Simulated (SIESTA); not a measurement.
**NiSi2: 7 runs along one coordinate**

System: NiSi2 (Fm-3m, 3 atoms in the cell).
Method: Kohn-Sham DFT of a periodic cell, PBE, PseudoDojo 0.4 standard, converted to PSML, spin-polarised (SIESTA 5.4.2).

The 7 runs differ only in the geometry, by an even scaling of the cell at fixed fractional positions. The structure derives from an entry of the Crystallography Open Database.

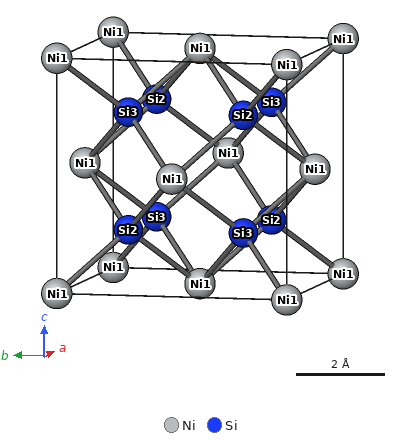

Figure 1. The structure of run 4 (ball-and-stick view of the cell 4 times as large as that of the calculation, set on its symmetry axes, seen at an oblique angle; atoms are numbered from 1 in the order of the input).

### Input file of run 4
```
SystemName                      Si2Ni
SystemLabel                     Si2Ni
NumberOfSpecies                 2
NumberOfAtoms                   3
%block ChemicalSpeciesLabel
  1  28 Ni
  2  14 Si
%endblock ChemicalSpeciesLabel
%include structure.fdf

%block kgrid.MonkhorstPack
    9   0   0  0.0
    0   9   0  0.0
    0   0   9  0.0
%endblock kgrid.MonkhorstPack
XC.Functional                   GGA
XC.Authors                      PBE
PAO.BasisSize                   DZP
PAO.EnergyShift                 0.003 Ry
Mesh.Cutoff                     800 Ry
Spin                            polarized
%block DM.InitSpin
    1   1.000
    2   0.000
    3   0.000
%endblock DM.InitSpin
OccupationFunction              FD
ElectronicTemperature           0.05 eV
MaxSCFIterations                200
SCF.MustConverge                false
SCF.Mixer.Method                Pulay
SCF.Mixer.Weight                0.1
SCF.Mixer.History               10
SCF.DM.Tolerance                5.0e-05
SCF.H.Tolerance                 1.0e-03 eV
WriteForces                     true
Charge.Mulliken                 end
Charge.Hirshfeld                end
Charge.Voronoi                  end
SaveRho                         true
SaveElectrostaticPotential      true
%block PAO.Basis
  Ni 5
  n=3 0 2
    2.432 0.000
  n=4 0 2
    7.095 0.000
  n=3 1 2
    2.716 0.000
  n=4 1 1
    7.095
  n=3 2 2
    4.466 0.000
%endblock PAO.Basis
```

### File structure.fdf of run 4
```
LatticeConstant                 1.0 Ang
%block LatticeVectors
     0.0000000000     2.7030000000     2.7030000000
     2.7030000000     0.0000000000     2.7030000000
     2.7030000000     2.7030000000     0.0000000000
%endblock LatticeVectors
AtomicCoordinatesFormat         Fractional
%block AtomicCoordinatesAndAtomicSpecies
     0.0000000000     0.0000000000     0.0000000000  1  Ni
     0.7500000000     0.7500000000     0.7500000000  2  Si
     0.2500000000     0.2500000000     0.2500000000  2  Si
%endblock AtomicCoordinatesAndAtomicSpecies
```

Command:
```bash
siesta Si2Ni.fdf > Si2Ni.out 2>&1
```

Run 6 has the same physical settings and fractional positions; its lattice vectors (Å) are:
```
   0.000000    2.738570    2.738570
   2.738570    0.000000    2.738570
   2.738570    2.738570    0.000000
```

### Results, with one run withheld

```tsv
run	volume per atom (Å³)	free energy per atom, from the lowest run given (meV)	pressure (GPa)
1	12.376	49.17	15.23
2	12.639	27.69	10.94
3	12.902	12.84	7.19
4	13.166	3.80	3.90
5	13.429	0.00	0.77
6	13.692	?	?
7	13.956	6.58	−4.60
```

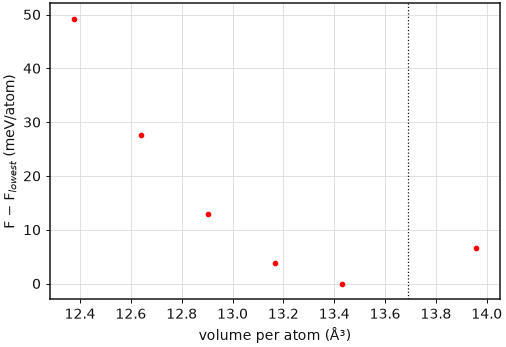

Figure 2. Free energy per atom of the runs given; the dotted line marks run 6.

Estimate the energy of run 6 from the others.

A cubic polynomial in V^(−2/3) (the Birch–Murnaghan form), fitted to the 6 runs given, misses them by at most 0.04 meV per atom. With x = V^(−2/3) − 0.18031 Å⁻², it reads F = 6.6959 + 3486.9 x + 4.4686e+05 x² + 2.0153e+05 x³ (meV per atom). At run 6 it gives 1.12 meV per atom, and the run itself gives 1.03. The slope of the fit gives a pressure −dF/dV of −2.02 GPa there, and the run prints −2.07 GPa. The fit has its minimum at 13.498 Å³ per atom, where V d²F/dV² gives 146 GPa: the bulk modulus at this level, since symmetry fixes the shape and the positions.

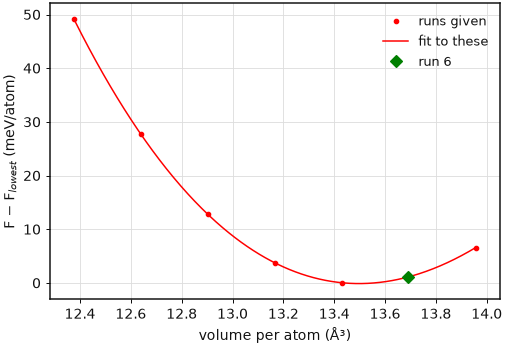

Figure 3. The fit and the withheld run.

### Some lines of the output (run 6)
```
[...]
outcell: Cell volume (Ang**3)        :     41.0773
stepf: Fermi-Dirac step function
siesta: Etot    =     -4789.439737
siesta: FreeEng =     -4789.445851
        iscf     Eharris(eV)        E_KS(eV)     FreeEng(eV)     dDmax    Ef(eV) dHmax(eV)
siesta: E_KS(eV) =            -4796.5104
siesta: E_KS - E_eggbox =     -4796.5104
siesta: Etot    =     -4796.510393
siesta: FreeEng =     -4796.516275
siesta:         Fermi =      -4.870574
siesta: Cell volume =         41.077260 Ang**3
    Orbital volume contribution        =           3.042051 eV
```

Notes: Points of doubt noted for this run: mulliken charges of long orbitals. With a small basis of atomic orbitals these values can differ much from converged plane-wave results.

Timing: 7 timed runs behind this (PBE single point; inputs of 3 atoms) took 3.3 to 4.1 min of wall time each (median 4 min), on one thread of Arm Neoverse V1. The hosts were shared, so the times are rough.
